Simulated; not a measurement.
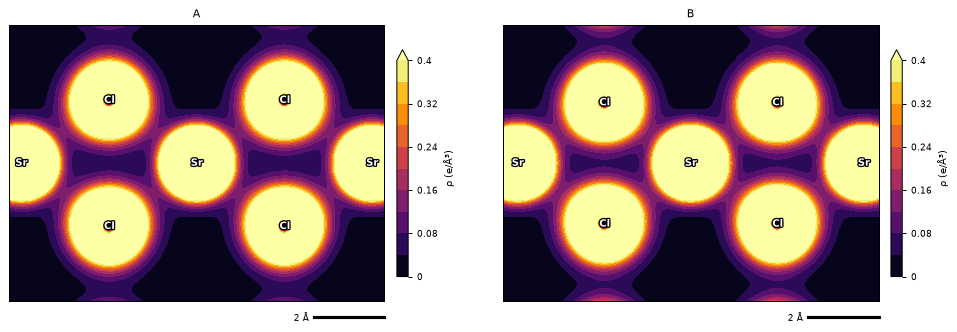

SrCl$_{2}$. The valence electron density of two cells that differ in size and shape, on the (011̄) plane of each (indices in the axes of the calculation cell), at one length scale and on one colour scale; one has 27.7 and the other 29.5 Å³ an atom.

All numbers below come from DFT PBE, scalar-relativistic, plane waves, PAW.

Core electrons are frozen (PAW), and the valence fields are smoothed inside the atomic spheres.

Question: Which is the denser cell? Describe the effect of the change.

Answer: Panel B is the smaller cell, by 6 % in volume. From the larger cell to the smaller, the shortest Sr–Cl contact goes from 3.06 to 3.00 Å, and the density at its midpoint from 0.13 to 0.15 e/Å³; the pressure goes from −0.5 to 1.9 GPa; the Kohn–Sham gap goes from 5.0 eV to 5.4 eV.

Time and hardware: two timed runs behind this (PBE single point; inputs of 3 atoms) needed 3 s of wall time each, on one thread of Arm Neoverse V2. The hosts were shared, so the times are rough. The program was a development build.
